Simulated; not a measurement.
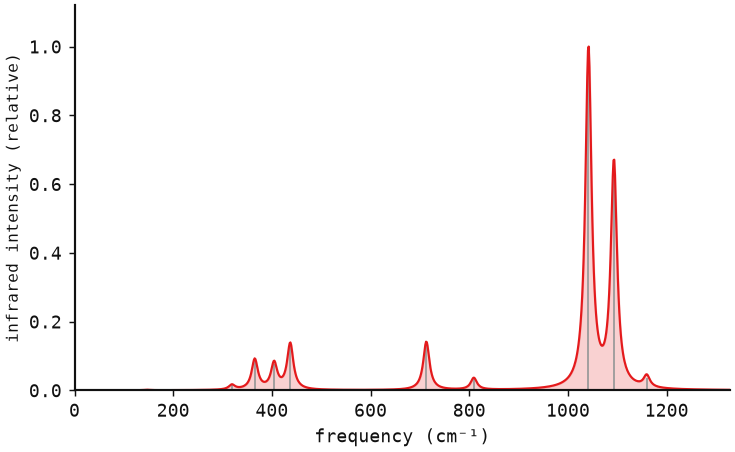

The plot gives the computed infrared spectrum of the zone-centre phonons for SiO₂, space group R32 (No. 155). Lines are broadened by Lorentzians of 15 cm⁻¹ full width; the spectrum is scaled to its strongest line. These are zero-field (TO) frequencies; inactive modes don't show.

Starting cell:
```
Si O
1.0
     3.96199    2.28745    2.60652
    -3.96199    2.28745    2.60652
     0.00000   -4.57491    2.60652
Si O
3 6
Direct
  0.71536 0.28464 0.50000
  0.50000 0.71536 0.28464
  0.28464 0.50000 0.71536
  0.30902 0.69098 0.50000
  0.50000 0.30902 0.69098
  0.69098 0.50000 0.30902
  0.00000 0.33348 0.66652
  0.66652 0.00000 0.33348
  0.33348 0.66652 0.00000
```

Computed with an electronic-structure code: infrared-active and silent optical phonons at the zone centre of an insulator with atoms at rest in the given cell, intensity summed over the level, zero macroscopic field, imaginary frequencies are negative; PAW. Level: LDA, no spin polarisation.

wave cutoff 420 eV; k mesh 6×6×6; occupations fixed; pressure 0 GPa.

> Which are the strongest infrared lines?

The strongest infrared line is at 1041.4 cm⁻¹, followed by 1093.0 (66 % of it), 712.9 (14 % of it) and 437.1 (14 % of it).

Timing: the LDA phonon run behind this took 98 s of wall time on 4 threads of virtual AMD Turin (Zen 5), with a peak memory of 2.1 GiB. Command: `dft run input.yaml --threads 4 --pin off --max-ram 12288MiB --backend cpu --events-out ev --progress --plain --runs-dir out`. The host was shared, so the time is rough. The program was a development build.
